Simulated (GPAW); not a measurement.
# BAs (F-43m) in GPAW: further runs

The runs below take BAs through equation of state, band structure, with PBEsol+D3, AM05, PBE, BEEF-vdW.

All numbers are computed with GPAW 26.7.0; they aren't measurements. Logs are shortened: lines on timing, memory, paths and dates and some standing lists are left out, and cuts for length are marked. The log counts tension as positive stress, the text compression.

**What was measured.**

From “Basic Physical Properties of Cubic Boron Arsenide”, 2019, arxiv:1911.11281, for a bulk crystal of BAs: bulk modulus 148 GPa.

The results are compared with them further down.

### 1 The crystal as given

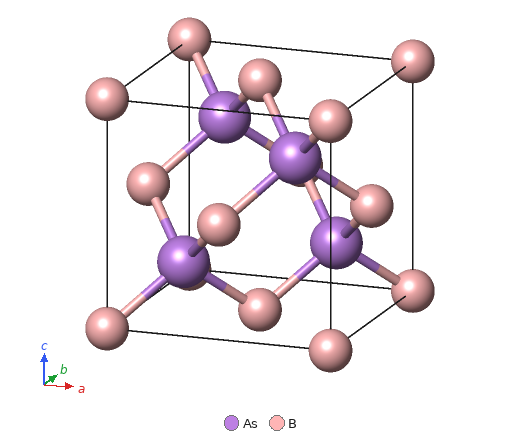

The structure, seen slightly off an axis (arsenic purple, boron pink).

### 2 Equation of state, PBEsol+D3

The input, run.py:

```python
from ase.calculators.mixing import SumCalculator
from ase.eos import EquationOfState
from ase.io import Trajectory, read
from ase.units import GPa
from dftd3.ase import DFTD3
from gpaw import GPAW, PW, setup_paths

setup_paths.insert(0, '.')

atoms = read('BAs.cif')

traj = Trajectory('eos.traj', 'w')
volumes, energies = [], []
for x in [0.94, 0.96, 0.98, 1.0, 1.02, 1.04, 1.06]:
    a = atoms.copy()
    a.set_cell(atoms.cell * x**(1 / 3), scale_atoms=True)
    calc = GPAW(mode=PW(800),
                xc='PBEsol',
                kpts={'size': (8, 8, 8), 'gamma': True},
                occupations={'name': 'fermi-dirac', 'width': 0.05},
                nbands=11,
                convergence={'density': 1e-05, 'energy': 1e-05},
                maxiter=150,
                txt=f'eos-{x:.2f}.txt')
    a.calc = SumCalculator([calc, DFTD3(method='pbesol', damping='d3zero')])
    energies.append(a.get_potential_energy())
    volumes.append(a.get_volume())
    p = -a.get_stress()[:3].mean() / GPa
    calc.write(f'eos-{x:.2f}.gpw')
    traj.write(a)
    print(f'{x:.2f} {volumes[-1]:10.4f} A^3 {energies[-1]:14.6f} eV {p:9.3f} GPa', flush=True)

v0, e0, B = EquationOfState(volumes, energies, eos='birchmurnaghan').fit()
print(f'V0 = {v0:.4f} A^3, E0 = {e0:.6f} eV, B0 = {B / GPa:.2f} GPa')
```

The input, BAs.cif:

```cif
data_BAs
_cell_length_a 3.37784909
_cell_length_b 3.37784909
_cell_length_c 3.37784909
_cell_angle_alpha 60.00000000
_cell_angle_beta 60.00000000
_cell_angle_gamma 60.00000000
_space_group_name_H-M_alt 'P1'
_space_group_name_Hall 'P 1'
_space_group_IT_number 1
loop_
_space_group_symop_operation_xyz
'x,y,z'
loop_
_atom_site_label
_atom_site_type_symbol
_atom_site_symmetry_multiplicity
_atom_site_Wyckoff_symbol
_atom_site_fract_x
_atom_site_fract_y
_atom_site_fract_z
_atom_site_occupancy
As1 As 1 a 0.7500000000 0.7500000000 0.7500000000 1
B1 B 1 a 0.0000000000 0.0000000000 0.0000000000 1
```

Potentials or basis: PAW data sets generated in the run's folder for this functional, pw.

Started as:

```
> gpaw-setup -f PBEsol As B
> OMP_NUM_THREADS=1 python run.py
```

Output:

```text
__  _  _
 | _ |_)|_||  |
 |__||  | ||/\| - 26.7.0

Input parameters:
  mode=PW(ecut=800.0),
  convergence={'density': 1e-05, 'energy': 1e-05},
  kpts=MonkhorstPack(size=(8, 8, 8), gamma=True),
  maxiter=150,
  nbands=11,
  occupations=Occupations(name='fermi-dirac', width=0.05),
  xc=XC(name='PBEsol')

Diagonalizing LCAO Hamiltonian
Converting LCAO to pw mode

                     As

       B

Atoms  # Å, Bohr magnetons
|   | symbol |        x |        y |        z |    initial magnetic moments |
|---|--------|----------|----------|----------|-----------------------------|
| 0 |     As | 4.963341 | 2.865586 | 2.026276 | ( 0.0000,  0.0000,  0.0000) |
| 1 |      B | 0.000000 | 0.000000 | 0.000000 | ( 0.0000,  0.0000,  0.0000) |

Unit cell  # Å
| periodic |        x |        y |        z |  lengths |    angles |
|----------|----------|----------|----------|----------|-----------|
|      yes | 3.308894 | 0.000000 | 0.000000 | 3.308894 | 60.000000 |
|      yes | 1.654447 | 2.865586 | 0.000000 | 3.308894 | 60.000000 |
|      yes | 1.654447 | 0.955195 | 2.701701 | 3.308894 | 60.000000 |

Number of symmetries: 24
Symmetry operations  # r_c * U_cc + t_c -> r_c
|    | kind |            matrix            |
|----|------|------------------------------|
|  0 |  E   |  1, 0, 0,  0, 1, 0,  0, 0, 1 |
|  1 |  σ   |  1, 0, 0,  0, 0, 1,  0, 1, 0 |
|  2 |  σ   |  1, 0,-1,  0, 1,-1,  0, 0,-1 |
|  3 |  C3  |  1, 0,-1,  0, 0,-1,  0, 1,-1 |
|  4 |  C3  |  1,-1, 0,  0,-1, 1,  0,-1, 0 |
|  5 |  σ   |  1,-1, 0,  0,-1, 0,  0,-1, 1 |
|  6 |  σ   |  0, 1, 0,  1, 0, 0,  0, 0, 1 |
|  7 |  C3  |  0, 1, 0,  0, 0, 1,  1, 0, 0 |
|  8 |  C2  |  0, 1,-1,  1, 0,-1,  0, 0,-1 |
|  9 |  S4  |  0, 1,-1,  0, 0,-1,  1, 0,-1 |
| 10 |  C3  |  0, 0, 1,  1, 0, 0,  0, 1, 0 |
| 11 |  σ   |  0, 0, 1,  0, 1, 0,  1, 0, 0 |
| 12 |  S4  |  0, 0,-1,  1, 0,-1,  0, 1,-1 |
| 13 |  C3  |  0, 0,-1,  0, 1,-1,  1, 0,-1 |
| 14 |  S4  |  0,-1, 1,  1,-1, 0,  0,-1, 0 |
| 15 |  C2  |  0,-1, 1,  0,-1, 0,  1,-1, 0 |
| 16 |  C3  |  0,-1, 0,  1,-1, 0,  0,-1, 1 |
| 17 |  S4  |  0,-1, 0,  0,-1, 1,  1,-1, 0 |
| 18 |  S4  | -1, 1, 0, -1, 0, 1, -1, 0, 0 |
| 19 |  C3  | -1, 1, 0, -1, 0, 0, -1, 0, 1 |
| 20 |  C3  | -1, 0, 1, -1, 1, 0, -1, 0, 0 |
| 21 |  S4  | -1, 0, 1, -1, 0, 0, -1, 1, 0 |
| 22 |  σ   | -1, 0, 0, -1, 1, 0, -1, 0, 1 |
| 23 |  C2  | -1, 0, 0, -1, 0, 1, -1, 1, 0 |

BZ-sampling:
  Number of BZ points: 512
  Number of IBZ points: 29

  Monkhorst-Pack size: [8, 8, 8]
  Monkhorst-Pack shift: [0.0625, 0.0625, 0.0625]

K-points  # in reciprocal-cell coordinates
|     |                                coordinates |     weight |
|-----|--------------------------------------------|------------|
|   0 | (  0.00000000,   0.00000000,   0.00000000) | 0.00195312 |
|   1 | (  0.12500000,   0.12500000,   0.00000000) | 0.01171875 |
|   2 | (  0.12500000,   0.12500000,   0.12500000) | 0.01562500 |
|   3 | (  0.25000000,   0.12500000,   0.12500000) | 0.02343750 |
|   4 | (  0.25000000,   0.25000000,   0.00000000) | 0.01171875 |
|   5 | (  0.25000000,   0.25000000,   0.12500000) | 0.04687500 |
|   6 | (  0.25000000,   0.25000000,   0.25000000) | 0.01562500 |
|   7 | (  0.37500000,   0.25000000,  -0.37500000) | 0.04687500 |
|   8 | (  0.37500000,   0.25000000,   0.12500000) | 0.04687500 |
|   9 | (  0.37500000,   0.25000000,   0.25000000) | 0.04687500 |
| ... |                                            |            |
|  28 | (  0.50000000,   0.50000000,   0.50000000) | 0.00781250 |

Plane wave coefficients: 1363
Cutoff: 800.0 eV

Spin-components: 1 (collinear spins)
Bands:           11
Projectors:      10
Spin-degeneracy: 2
Datatype:        complex128

Density:
  Valence electrons: 8.0
  Components: 1
  Grid points: [24 24 24]
  Charge: 0.0  # |e|

Potential:
  Grid points: [24 24 24]

species:
  As:
    name:    Arsenic
    Z:       33.0
    valence: 5
    core:    28
    charge:  0.0  # [|e|]
    compensation charges:
      type: gauss
      rc: 0.33  # [Å]
      lmax: 2
    cutoffs:
      filter: 1.87  # [Å]
      core: 2.96  # [Å]
    projectors
    | kind |    occ | energy [eV] | rcut [Å] |
    |------|--------|-------------|----------|
    |   4s |  2.000 |     -14.495 |    1.058 |
    |   4p |  3.000 |      -5.197 |    1.058 |
    |    s |        |      12.716 |    1.058 |
    |    p |        |      22.014 |    1.058 |
    |    d |        |       0.000 |    1.058 |

    Using partial waves for As as LCAO basis

  B:
    name:    Boron
    Z:       5.0
    valence: 3
    core:    2
    charge:  0.0  # [|e|]
    compensation charges:
      type: gauss
      rc: 0.20  # [Å]
      lmax: 2
    cutoffs:
      filter: 1.14  # [Å]
      core: 1.42  # [Å]
    projectors
    | kind |    occ | energy [eV] | rcut [Å] |
    |------|--------|-------------|----------|
    |   2s |  2.000 |      -9.361 |    0.635 |
    |   2p |  1.000 |      -3.555 |    0.635 |
    |    s |        |      17.850 |    0.635 |
    |    p |        |      23.657 |    0.635 |
    |    d |        |       0.000 |    0.635 |

    Using partial waves for B as LCAO basis

Reference energy: -62125.300425  # eV

eigensolver:
  PPCG
  Converge bands: occupied
  niter=2

density mixing:
  MSR1-Mixer
  Pratt-step length: 0.05
  Maximum mixing coefficient: 0.75
  Old densities: 10
  SVD Regularization: 0.005
  Good broyden scale: 1.0
  Trust region scale: 1.0
  Backstep threshold: 4.0
  History deletion threshold: 6.0
  Fourier metric: weight=20.0, sigma=0.015

occupation numbers:
  Fermi-Dirac:
    width: 0.0500  # eV

poisson solver:
  ecut: 6400.0  # eV

xc functional:
  name: PBEsol with 2 nearest neighbor stencil

convergence criteria:
[... 6 lines left out ...]
|iter     | |      energy | eigst |  dens |
|---------|-|-------------|-------|-------|
|iter:   1| |  -12.912266 | -0.26 |       |
|iter:   2| |  -12.776712 | -2.32 | -0.70 |
|iter:   3| |  -12.216259 | -1.67 | -0.74 |
|iter:   4| |  -12.210374 | -3.11 | -1.46 |
|iter:   5| |  -12.210512 | -4.04 | -1.92 |
|iter:   6| |  -12.210539 | -5.51 | -2.65 |
|iter:   7| |  -12.210539c| -7.37 | -3.74 |
|iter:   8| |  -12.210539c| -7.73c| -4.23 |
|iter:   9| |  -12.210539c| -8.83c| -5.51c|

Converged in 9 steps
Energy contributions relative to reference atoms: (reference = -62125.300425)

Energy contributions:
  Kinetic:          27.172933
  Coulomb:         -23.542530
  Zero:             -0.009047
  External:          0.000000
  Xc:              -15.831895
  Entropy:          -0.000001
  Spinorbit:         0.000000
  ----------------------------
  Free energy:     -12.210539
  Extrapolated:    -12.210539

dipole moment: (-4.290548, -2.477149, -1.751609)  # |e|*Ang

Fermi level: 9.206
Eigenvalues  # (at kpt = [0.000, 0.000, 0.000])
| band index |      eig [eV] | occ [0-2] |
|------------|---------------|-----------|
|          0 |        -7.304 |     2.000 |
|          1 |         8.703 |     2.000 |
|          2 |         8.703 |     2.000 |
|          3 |         8.703 |     2.000 |
|          4 |        12.043 |     0.000 |
|          5 |        12.043 |     0.000 |
|          6 |        12.043 |     0.000 |
|          7 |        14.223 |     0.000 |
|          8 |        18.440 |     0.000 |
|          9 |        22.031 |     0.000 |
|         10 |        22.041 |     0.000 |

Gap: 1.042 eV
Transition (v -> c):
  (s=0, k=0, n=3, [0.00, 0.00, 0.00]) -> (s=0, k=12, n=4, [0.38, 0.38, 0.00])
Direct/indirect transitions are different
Direct gap: 3.340 eV
Transition at: (s=0, k=0, n=3, [0.00, 0.00, 0.00])

Stress tensor  # eV/Ang^3
|         x |         y |         z |
|-----------|-----------|-----------|
| -0.059923 |  0.000000 |  0.000000 |
|  0.000000 | -0.059923 |  0.000000 |
| -0.000000 |  0.000000 | -0.059923 |

# Writing to eos-0.94.gpw (mode='')
```

stdout:

```text
0.94    25.6173 A^3     -12.538578 eV     7.452 GPa
0.96    26.1624 A^3     -12.558180 eV     3.899 GPa
0.98    26.7074 A^3     -12.566301 eV     0.702 GPa
1.00    27.2525 A^3     -12.564077 eV    -2.174 GPa
1.02    27.7975 A^3     -12.552587 eV    -4.759 GPa
1.04    28.3426 A^3     -12.532730 eV    -7.082 GPa
1.06    28.8876 A^3     -12.505379 eV    -9.166 GPa
V0 = 26.8556 A^3, E0 = -12.566671 eV, B0 = 145.16 GPa
```

It took 72 s on 1 thread of Arm Neoverse V1, shared host; peak memory 0.23 GiB.

Results:

```
Equilibrium volume                      : 13.43 Å³/atom
Bulk modulus                            : 145 GPa
Pressure derivative of the bulk modulus : 4.3
```

Energy against volume, from the lowest point:
```
volume (Å³/atom)  energy (meV/atom)
          12.809              13.86
          13.081               4.06
          13.354               0.00
          13.626               1.11
          13.899               6.86
          14.171              16.79
          14.444              30.46
```

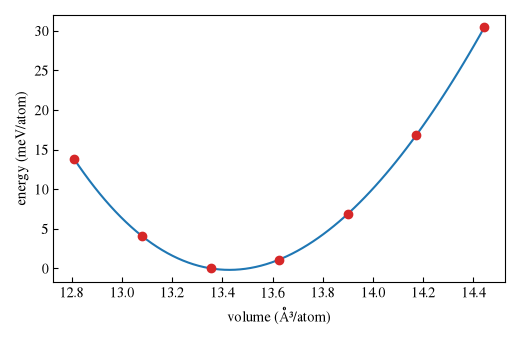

E(V) and its fit.

(Part 1 of 3 ends here.)
